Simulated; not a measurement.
**Geometry relaxation of W₁₄Se₂₇ (charge +1) (part 1 of 3)**

W₁₄Se₂₇ (defect cell, 41 atoms in the cell, total charge +1), computed with DFT PBE, scalar-relativistic, plane waves, PAW, spin-polarised.

The structure derives from a Materials Project entry. It belongs to a series of runs on one base structure; here: Se vacancy (site f), charge +1, atoms relaxed at the host's cell, started again with a moment of 3 μB.

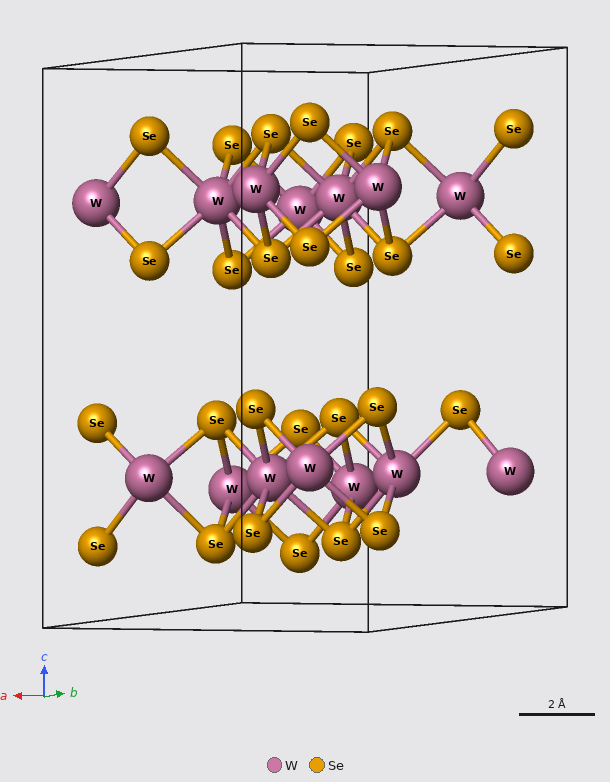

*The structure as given in the input (ball-and-stick view of the cell of the calculation, seen at an oblique angle). An atom can appear more than once, as a periodic image.*

Near neighbours in the periodic cell (some may lie outside the picture): W has 5 Se at 2.52 to 2.56 Å; W has 6 Se at 2.53 to 2.59 Å; Se has 3 W at 2.52 to 2.59 Å.

### Results in brief

```json
{"quantity": "outcome", "value": "converged"}
{"quantity": "electrons treated", "value": "627"}
{"quantity": "free energy", "value": "−293082.9169 eV"}
{"quantity": "Fermi energy", "value": "9.334 eV"}
{"quantity": "gap on the k-point mesh", "value": "none (metallic)"}
{"quantity": "net moment of the cell", "value": "0.23 μB"}
{"quantity": "integrated absolute moment", "value": "0.25 μB"}
{"quantity": "final volume", "value": "1005.82 Å³"}
{"quantity": "largest force (length of the vector) at the end", "value": "0.019 eV/Å"}
{"quantity": "hardware", "value": "4 threads of Arm Neoverse V2, 24 GiB of memory available, shared host"}
{"quantity": "wall time", "value": "4.7 min (CPU time 18 min)"}
{"quantity": "peak memory", "value": "6.7 GiB"}
```

### Remarks

Warnings of the run: starting moments were lost or changed. The cell is charged and computed with a neutralising background, so its energy and pressure depend on the cell and aren't those of a real crystal. Spin–orbit coupling is left out, which matters for W.

### The input
```yaml
crystal:
  lattice:
    - [8.3024665753, -2.8760587872, 0.0]
    - [-6.6419732602, -5.7521175747, 0.0]
    - [0.0, 0.0, -15.0438319106]
  atoms:
    - { symbol: W, position: [0.3182234688, 0.6628766402, 0.2506968537], spin: 1.0 }
    - { symbol: W, position: [0.6219891786, 0.5248095605, 0.2475849024] }
    - { symbol: W, position: [0.1894761537, 0.2400367609, 0.2475849024] }
    - { symbol: W, position: [0.9160817428, 0.3960622455, 0.2506968537], spin: 1.0 }
    - { symbol: W, position: [0.4742489534, 0.0922965357, 0.2475849024] }
    - { symbol: W, position: [0.0514090741, 0.7982039715, 0.2506968537], spin: 1.0 }
    - { symbol: W, position: [0.7619047619, 0.9523809524, 0.2454723502] }
    - { symbol: W, position: [0.0952380952, 0.619047619, 0.7513034286] }
    - { symbol: W, position: [0.3808011286, 0.4761446563, 0.7513713695] }
    - { symbol: W, position: [0.9526947056, 0.1911856989, 0.7513566401] }
    - { symbol: W, position: [0.6667720991, 0.3334845857, 0.7513713695] }
    - { symbol: W, position: [0.238141058, 0.0475136152, 0.7513713695] }
    - { symbol: W, position: [0.8099195647, 0.7615910087, 0.7513566401] }
    - { symbol: W, position: [0.5231000154, 0.9043661496, 0.7513566401] }
    - { symbol: Se, position: [0.3761534156, 0.4799009026, 0.1377684474] }
    - { symbol: Se, position: [0.9551394001, 0.2027435013, 0.1369978072] }
    - { symbol: Se, position: [0.6751760584, 0.3381322987, 0.1377684474] }
    - { symbol: Se, position: [0.2343848117, 0.0391096558, 0.1377684474] }
    - { symbol: Se, position: [0.8190326726, 0.7591463142, 0.1369978072] }
    - { symbol: Se, position: [0.511542213, 0.8952530417, 0.1369978072] }
    - { symbol: Se, position: [0.3332157851, 0.6664955117, 0.6398708244] }
    - { symbol: Se, position: [0.6189391012, 0.5238182709, 0.6399744451] }
    - { symbol: Se, position: [0.1904674434, 0.2379779731, 0.6399744451] }
    - { symbol: Se, position: [0.904708298, 0.3810699292, 0.6398708244] }
    - { symbol: Se, position: [0.4763077411, 0.0953466131, 0.6399744451] }
    - { symbol: Se, position: [0.0477902026, 0.8095774163, 0.6398708244] }
    - { symbol: Se, position: [0.7619047619, 0.9523809524, 0.6402473576] }
    - { symbol: Se, position: [0.0952380952, 0.619047619, 0.3683374649] }
    - { symbol: Se, position: [0.3814450266, 0.4789811116, 0.3587510174] }
    - { symbol: Se, position: [0.9494385069, 0.1914393046, 0.3579144773] }
    - { symbol: Se, position: [0.6689646564, 0.3328406876, 0.3587510174] }
    - { symbol: Se, position: [0.2353046027, 0.0453210579, 0.3587510174] }
    - { symbol: Se, position: [0.8134293692, 0.7648472074, 0.3579144773] }
    - { symbol: Se, position: [0.5228464097, 0.9008563451, 0.3579144773] }
    - { symbol: Se, position: [0.3331654425, 0.6665122015, 0.8628303162] }
    - { symbol: Se, position: [0.6189720889, 0.5238570283, 0.8627835132] }
    - { symbol: Se, position: [0.190428686, 0.2379722034, 0.8627835132] }
    - { symbol: Se, position: [0.9047753305, 0.3811202718, 0.8628303162] }
    - { symbol: Se, position: [0.4763135109, 0.0953136254, 0.8627835132] }
    - { symbol: Se, position: [0.0477735127, 0.8095103838, 0.8628303162] }
    - { symbol: Se, position: [0.7619047619, 0.9523809524, 0.8624806064] }
  host:
    lattice:
      - [3.3209866301, 0.0, 0.0]
      - [-1.6604933151, 2.8760587873, 0.0]
      - [0.0, 0.0, 15.0438319106]
    atoms:
      - { symbol: W, position: [0.6666666667, 0.3333333333, 0.75] }
      - { symbol: W, position: [0.3333333333, 0.6666666667, 0.25] }
      - { symbol: Se, position: [0.3333333333, 0.6666666667, 0.8615430499] }
      - { symbol: Se, position: [0.6666666667, 0.3333333333, 0.3615430499] }
      - { symbol: Se, position: [0.3333333333, 0.6666666667, 0.6384569501] }
      - { symbol: Se, position: [0.6666666667, 0.3333333333, 0.1384569501] }
total_charge: 1
basis:
  ecutwfc: 420
  xc_grid: 2
kpoints:
  mp_grid: { grid: [2, 2, 2], shift: [0.0, 0.0, 0.0] }
hamiltonian:
  xc: pbe
scf:
  occupations: { method: gaussian, width: 0.01 }
output:
  forces: true
  stress: false
  eigenvalues: true
  populations: true
  charged_corrections:
    defect_position: [0.0952381, 0.61904762, 0.13845695]
    epsilon: [[13.4581, 0.0, 0.0], [0.0, 13.4581, 0.0], [0.0, 0.0, 4.0466]]
  write_density: true
  write_potential: true
  elf: true
  volumetric_format: npy
magnetization:
  spin_polarized: true
relax:
  adjacent_minimum: "off"
  f_tol: 0.025
  max_steps: 45
```

Launch command:
```bash
dft run input.yaml --threads 4 --pin off --max-ram 10240MiB --backend cpu --events-out ev --progress --plain --runs-dir out
```

### Output
```
Engine: dft, aarch64-unknown-linux-gnu
Pseudopotentials: kind: paw
Pseudopotential: W, paw, valence charge 14, recommended cutoff 420 eV (normal), W.paw
Pseudopotential: Se, paw, valence charge 16, recommended cutoff 420 eV (normal), Se.paw
Functional definition: PBE
  parameter kappa = 0.804
  parameter beta = 0.06672455060314922
  exchange = pbe_x(kappa = kappa, mu = beta*pi^2/3)
  correlation = pbe_c(beta = beta)
Crystal: 41 atoms, lattice volume = 1005.823 Å³
Basis set: ecut = 420 eV, 19665 PW (Γ), exchange–correlation on 120×120×216 points (8 copies of the dense FFT grid, shifted against one another)
Bands: 378, of which v1, the nominal top of the filled ones, is band 314 counted from 1 (313 counted from 0)
Symmetry: 3 space group operations
Space group: P3 (ITA 143), of the structure as read, at distance tolerance 1.0e-4 Å
Magnetic group: BNS 143.1 (UNI 1231), of the structure as read, at distance tolerance 1.0e-4 Å
k-points: 4 of 8
Non-local potential: W, projectors of the file, l = 0: 3, l = 1: 2, l = 2: 2, l = 3: 1
Non-local potential: Se, projectors of the file, l = 0: 2, l = 1: 2, l = 2: 3, l = 3: 1
PAW form: soft (Blöchl's): semilocal exchange-correlation on the pseudo side does not see the compensation charge
PAW one-centre angular grid: W, 590 points (default); XC on 64 Gauss nodes
PAW one-centre angular grid: Se, 590 points (default); XC on 64 Gauss nodes
Starting moments: Σ|m| = 3 μB on 3 of 41 sites
Initial wavefunctions: pseudopotential atomic-orbital guess
Functional: x = pbe(κ = 0.804, μ = 0.2195149727645171), c = pbe(β = 0.06672455060314922)
iter 1 solved again at ethr=2.64e-3 eV; its pass at ethr=3.10e-3 eV (dr2=1.65e1 eV) is discarded
SCF iter   1: F=—  HF=-293086.536658 eV  |F-HF|=—  |Δ(HF+E_count)|=         —  Δρ=1.69e-2 (↑1.69e-2 ↓1.55e-2)  dr2=1.66e1  dr2_m=1.85e-1  M=0.500 μB ∫|m|=2.096 μB  β_m=0.30  ethr=2.64e-3  ⟨swp⟩=2.1  Hψ=14578  notcnv=0
Mixer restart at iter 1: flushing history
preconditioner: auto → Resta (q_TF=auto, 2.522 Å⁻¹)  ε∞=5.5  [insulator: Δε(μ)=0.048 eV  Ē_g=8.618 eV  σ=0.010 eV  W_gap=0.62  n_scr=288 (ndim 8)  ℏωp=18.3 eV  f_vac=0.187  D(μ)=38.26/eV (n_scr^D=312)  ε∞_Penn≈5.5]
spin=Collinear: Resta preconditioning applied to the charge; magnetization (m = ρ↑ − ρ↓) channel mixes plain (no charge-response kernel on spin).
SCF iter   2: F=—  HF=-293084.649518 eV  |F-HF|=—  |Δ(HF+E_count)|=    1.89e0  Δρ=1.24e-2 (↑1.24e-2 ↓1.16e-2)  dr2=8.97e0  dr2_m=1.21e-1  M=0.250 μB ∫|m|=1.883 μB  β_m=0.65  ethr=2.64e-3  ⟨swp⟩=2.4  Hψ=4413  notcnv=0  defer=2
SCF iter   3: F=—  HF=-293083.205390 eV  |F-HF|=—  |Δ(HF+E_count)|=    1.44e0  Δρ=5.49e-3 (↑4.41e-3 ↓5.49e-3)  dr2=3.82e0  dr2_m=2.06e-2  M=0.500 μB ∫|m|=0.960 μB  β_m=0.56  ethr=1.43e-3  ⟨swp⟩=2.0  Hψ=4172  notcnv=0  defer=458
SCF iter   4: F=—  HF=-293082.889160 eV  |F-HF|=—  |Δ(HF+E_count)|=   3.16e-1  Δρ=2.14e-3 (↑2.09e-3 ↓2.14e-3)  dr2=7.63e-1  dr2_m=8.21e-3  M=0.059 μB ∫|m|=0.739 μB  β_m=0.61  ethr=6.09e-4  ⟨swp⟩=2.9  Hψ=3521  notcnv=0  defer=453
SCF iter   5: F=—  HF=-293082.893214 eV  |F-HF|=—  |Δ(HF+E_count)|=   4.05e-3  Δρ=1.23e-3 (↑1.23e-3 ↓1.09e-3)  dr2=2.52e-1  dr2_m=3.90e-3  M=0.253 μB ∫|m|=0.511 μB  β_m=0.60  ethr=1.22e-4  ⟨swp⟩=2.2  Hψ=3454  notcnv=0  defer=452
SCF iter   6: F=—  HF=-293082.902514 eV  |F-HF|=—  |Δ(HF+E_count)|=         —  Δρ=9.30e-4 (↑9.30e-4 ↓8.89e-4)  dr2=4.22e-2  dr2_m=4.63e-3  M=0.149 μB ∫|m|=0.268 μB  β_m=0.60  ethr=4.01e-5  ⟨swp⟩=2.0  Hψ=3316  notcnv=0  defer=452
SCF iter   7: F=—  HF=-293082.908448 eV  |F-HF|=—  |Δ(HF+E_count)|=   5.93e-3  Δρ=4.80e-4 (↑4.77e-4 ↓4.80e-4)  dr2=1.00e-2  dr2_m=1.21e-3  M=0.130 μB ∫|m|=0.199 μB  β_m=0.80  ethr=6.73e-6  ⟨swp⟩=2.0  Hψ=3806  notcnv=0  defer=454
SCF iter   8: F=—  HF=-293082.916531 eV  |F-HF|=—  |Δ(HF+E_count)|=   8.08e-3  Δρ=4.03e-4 (↑4.00e-4 ↓4.03e-4)  dr2=2.14e-2  dr2_m=8.50e-5  M=0.164 μB ∫|m|=0.180 μB  β_m=0.80  ethr=1.60e-6  ⟨swp⟩=2.0  Hψ=4099  notcnv=0  defer=454
SCF iter   9: F=—  HF=-293082.916132 eV  |F-HF|=—  |Δ(HF+E_count)|=   3.99e-4  Δρ=1.14e-4 (↑8.96e-5 ↓1.14e-4)  dr2=1.59e-3  dr2_m=2.05e-5  M=0.177 μB ∫|m|=0.185 μB  β_m=0.79  ethr=1.60e-6  ⟨swp⟩=2.0  Hψ=3834  notcnv=0  defer=454
SCF iter  10: F=—  HF=-293082.916553 eV  |F-HF|=—  |Δ(HF+E_count)|=   4.21e-4  Δρ=6.45e-5 (↑6.45e-5 ↓5.05e-5)  dr2=1.97e-4  dr2_m=1.47e-5  M=0.194 μB ∫|m|=0.204 μB  β_m=0.88  ethr=2.53e-7  ⟨swp⟩=2.0  Hψ=3764  notcnv=0  defer=454
SCF iter  11: F=—  HF=-293082.916822 eV  |F-HF|=—  |Δ(HF+E_count)|=   2.69e-4  Δρ=5.78e-5 (↑4.27e-5 ↓5.78e-5)  dr2=2.91e-4  dr2_m=7.42e-6  M=0.216 μB ∫|m|=0.227 μB  β_m=0.88  ethr=3.14e-8  ⟨swp⟩=2.5  Hψ=5002  notcnv=0  defer=454
SCF iter  12: F=—  HF=-293082.916855 eV  |F-HF|=—  |Δ(HF+E_count)|=   3.26e-5  Δρ=3.31e-5 (↑2.33e-5 ↓3.31e-5)  dr2=1.32e-4  dr2_m=2.03e-6  M=0.226 μB ∫|m|=0.239 μB  β_m=0.76  ethr=3.14e-8  ⟨swp⟩=2.0  Hψ=3786  notcnv=0  defer=454
SCF iter  13: F=—  HF=-293082.916852 eV  |F-HF|=—  |Δ(HF+E_count)|=   2.96e-6  Δρ=1.34e-5 (↑1.34e-5 ↓9.89e-6)  dr2=9.96e-6  dr2_m=6.20e-7  M=0.229 μB ∫|m|=0.242 μB  β_m=0.74  ethr=2.10e-8  ⟨swp⟩=2.0  Hψ=3488  notcnv=0  defer=454
SCF iter  14: F=—  HF=-293082.916855 eV  |F-HF|=—  |Δ(HF+E_count)|=   2.79e-6  Δρ=1.18e-5 (↑4.66e-6 ↓1.18e-5)  dr2=1.31e-5  dr2_m=2.95e-7  M=0.230 μB ∫|m|=0.245 μB  β_m=0.74  ethr=1.59e-9  ⟨swp⟩=15.4  Hψ=26231  notcnv=0
SCF iter  15: F=-293082.916854 eV  HF=-293082.916855 eV  |F-HF|=8.91e-7  |Δ(HF+E_count)|=   2.25e-8  Δρ=3.94e-6 (↑3.94e-6 ↓3.56e-6)  dr2=1.60e-6  dr2_m=7.32e-8  M=0.231 μB ∫|m|=0.246 μB  ethr=1.59e-9  ⟨swp⟩=10.8  Hψ=20452  notcnv=0
SCF 1 converged in 15 iterations: F = -293082.916854 eV  dr2 = 1.60e-6
  greatest PAW one-centre occupation: 1.000 electrons in one spin orbital (limit 2), on the Se atom at site 27 (counted from 0), in its partial waves of l = 2
relax step   1: F+E_penalty+E_count = -293082.91685387 eV  Δ(F+E_penalty+E_count) = +0.000e0 eV  max|allowed force component| = 1.957e-2 eV/Å  Δτ_max = 0.0000 Å  (15 SCF iters, dr2 threshold 1.56e-5 eV, accepted)
Initial density: handed on by an earlier stage of this run
Starting moments: Σ|m| = 3 μB on 3 of 41 sites; this step starts from the density that it was given
Initial wavefunctions: those handed on with the density
iter 1 solved again at ethr=1.45e-10 eV; its pass at ethr=3.10e-3 eV (dr2=9.06e-7 eV) is discarded
SCF iter   1: F=—  HF=-293082.916855 eV  |F-HF|=—  |Δ(HF+E_count)|=         —  Δρ=4.07e-6 (↑4.07e-6 ↓2.89e-6)  dr2=9.06e-7  dr2_m=7.44e-8  M=0.231 μB ∫|m|=0.246 μB  β_m=0.65  ethr=1.45e-10  ⟨swp⟩=1.0  Hψ=7024  notcnv=0
preconditioner: auto → Resta (q_TF=auto, 2.522 Å⁻¹)  ε∞=5.7  [insulator: Δε(μ)=0.013 eV  Ē_g=8.424 eV  σ=0.010 eV  W_gap=0.54  n_scr=288 (ndim 8)  ℏωp=18.3 eV  f_vac=0.211  D(μ)=29.11/eV (n_scr^D=208)  ε∞_Penn≈5.7]
spin=Collinear: Resta preconditioning applied to the charge; magnetization (m = ρ↑ − ρ↓) channel mixes plain (no charge-response kernel on spin).
SCF iter   2: F=—  HF=-293082.916855 eV  |F-HF|=—  |Δ(HF+E_count)|=   5.85e-7  Δρ=7.50e-6 (↑1.98e-6 ↓7.50e-6)  dr2=7.38e-6  dr2_m=1.14e-7  M=0.231 μB ∫|m|=0.246 μB  β_m=0.30  ethr=1.45e-10  ⟨swp⟩=2.0  Hψ=4630  notcnv=0
SCF iter   3: F=—  HF=-293082.916855 eV  |F-HF|=—  |Δ(HF+E_count)|=   3.37e-7  Δρ=2.57e-6 (↑2.57e-6 ↓2.34e-6)  dr2=2.15e-7  dr2_m=4.35e-8  M=0.232 μB ∫|m|=0.246 μB  β_m=0.44  ethr=1.45e-10  ⟨swp⟩=2.0  Hψ=3552  notcnv=0
SCF iter   4: F=—  HF=-293082.916855 eV  |F-HF|=—  |Δ(HF+E_count)|=   3.28e-7  Δρ=1.45e-6 (↑1.45e-6 ↓9.13e-7)  dr2=9.10e-8  dr2_m=7.84e-9  M=0.232 μB ∫|m|=0.247 μB  β_m=0.43  ethr=3.43e-11  ⟨swp⟩=2.2  Hψ=4812  notcnv=0
iter 5 did not close the SCF: its close was put off for a magnetic moment that had not settled (scf_convergence_deferred on its scf_iter line)
SCF iter   5: F=-293082.916855 eV  HF=-293082.916855 eV  |F-HF|=2.06e-8  |Δ(HF+E_count)|=   6.66e-8  Δρ=6.03e-7 (↑5.67e-7 ↓6.03e-7)  dr2=3.34e-8  dr2_m=1.11e-9  M=0.232 μB ∫|m|=0.248 μB  β_m=0.65  ethr=1.45e-11  ⟨swp⟩=8.8  Hψ=18956  notcnv=0
SCF iter   6: F=-293082.916855 eV  HF=-293082.916855 eV  |F-HF|=2.86e-8  |Δ(HF+E_count)|=   5.12e-9  Δρ=4.42e-7 (↑3.78e-7 ↓4.42e-7)  dr2=3.15e-8  dr2_m=5.08e-11  M=0.232 μB ∫|m|=0.248 μB  ethr=5.33e-12  ⟨swp⟩=6.0  Hψ=16188  notcnv=0
the starting moments were not kept: the SCF closed with an absolute magnetisation of 2.4e-1 μB, where they sum to 3 μB in size (3 sites). That is at most 0.1 of that sum.
SCF 2 converged in 6 iterations: F = -293082.916855 eV  dr2 = 3.15e-8
relax step   2: F+E_penalty+E_count = -293082.91685532 eV  Δ(F+E_penalty+E_count) = -1.444e-6 eV  max|allowed force component| = 1.934e-2 eV/Å  Δτ_max = 0.0000 Å  (6 SCF iters, accepted)
```

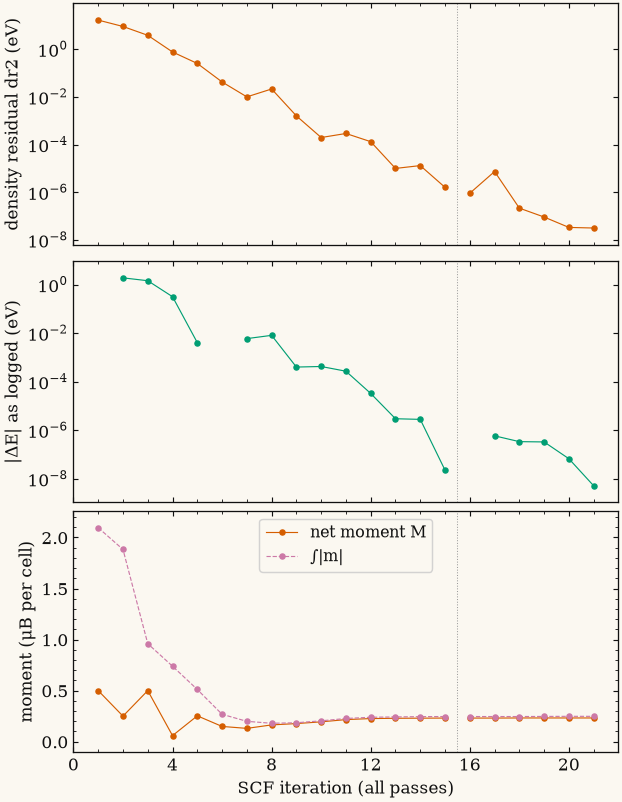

*Convergence of the self-consistent field: density residual dr2, size of the energy change and magnetic moment against the SCF iteration. The dotted lines part the SCF passes of the relaxation: geometry steps, rejected trials and re-solves on a re-selected basis.*

The passes take 15 and 6 iterations. The net moment goes from 0.5 to 0.2 μB per cell.

```
SCF converged after 6 iterations
Magnetization: 0.2324 μB (313.6162 up, 313.3838 down)
Absolute magnetization: 0.2473 μB (∫|ρ↑−ρ↓|, with the PAW one-centre terms)
Spin contamination: 0.0001 ħ² per cell (⟨S²⟩ above its minimum at these occupations)
```
